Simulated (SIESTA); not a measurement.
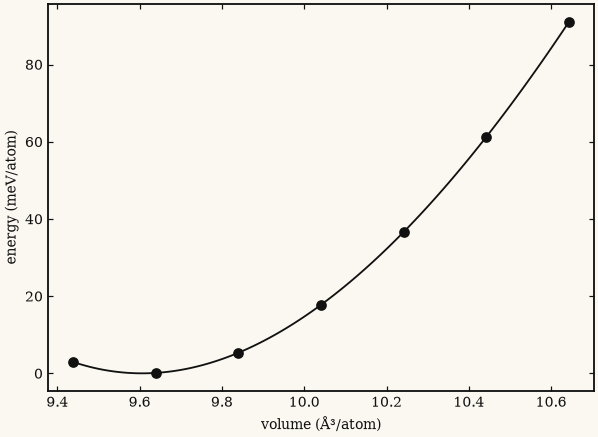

The figure shows the energy against volume for HfO₂, space group Pnma (No. 62).

The given structure:
```yaml
crystal:
  lattice:
    - [5.55640, 0.00000, 0.00000]
    - [0.00000, 3.33360, 0.00000]
    - [0.00000, 0.00000, 6.50500]
  atoms:
    - { symbol: Hf, position: [0.74868, 0.75000, 0.60787] }
    - { symbol: Hf, position: [0.25132, 0.25000, 0.39213] }
    - { symbol: Hf, position: [0.24868, 0.75000, 0.89213] }
    - { symbol: Hf, position: [0.75132, 0.25000, 0.10787] }
    - { symbol: O, position: [0.63950, 0.25000, 0.42340] }
    - { symbol: O, position: [0.36050, 0.75000, 0.57660] }
    - { symbol: O, position: [0.13950, 0.25000, 0.07660] }
    - { symbol: O, position: [0.86050, 0.75000, 0.92340] }
    - { symbol: O, position: [0.52079, 0.25000, 0.84145] }
    - { symbol: O, position: [0.47921, 0.75000, 0.15855] }
    - { symbol: O, position: [0.02079, 0.25000, 0.65855] }
    - { symbol: O, position: [0.97921, 0.75000, 0.34145] }
```

Computed with SIESTA 5.4.2: DFT in numerical atomic orbitals with pseudopotentials, no spin polarisation; energies at scaled volumes of the given cell, shape and fractions fixed, counted from the fit's minimum, third-order Birch-Murnaghan fit. Level: LDA.

- k mesh: 4×6×3
- occupations: Fermi–Dirac
- smearing width: 0.05 eV
- potentials: PseudoDojo 0.4 standard, converted to PSML, two zetas on semicore shells
- program settings: basis DZP, mesh cutoff 800 Ry

This calculation gives: equilibrium volume 9.61 Å³/atom and bulk modulus 313 GPa.

Now the level changes from LDA to PBEsol. How do these quantities change?

The equilibrium volume rises from 9.61 to 9.90 Å³/atom (+3.0 %) and the bulk modulus falls from 313 to 290 GPa (−7.3 %).

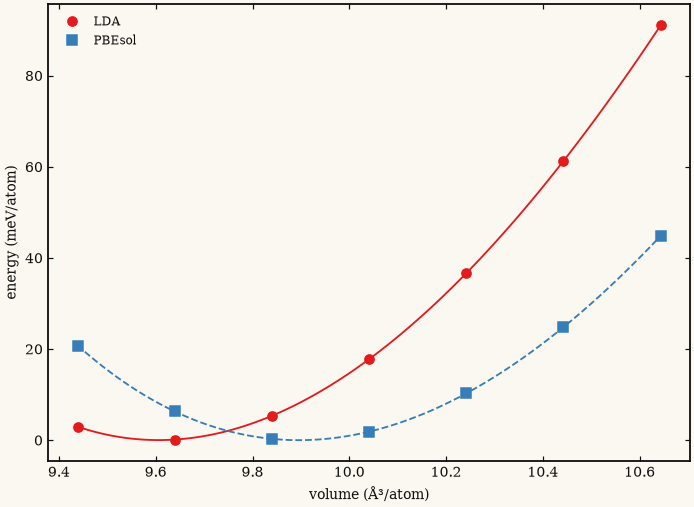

The two results together.

For both, limits of the calculation: mulliken charges of long orbitals; short basis over semicore shells; shape and atomic fractions are frozen while scaling, which makes layered, chain and framework solids too stiff.

V0 and the bulk modulus come from third-order Birch–Murnaghan fits.

Wall times with 12 atoms in the input, where recorded: LDA single point (6 runs), 4 to 4.6 min each; PBEsol single point (6 runs), 4.1 to 4.8 min each; LDA equation of state, 31 min; PBEsol equation of state, 31 min. They ran on one thread of Arm Neoverse V2. This isn't a like-for-like benchmark. The hosts were shared with other jobs, which can slow a run.
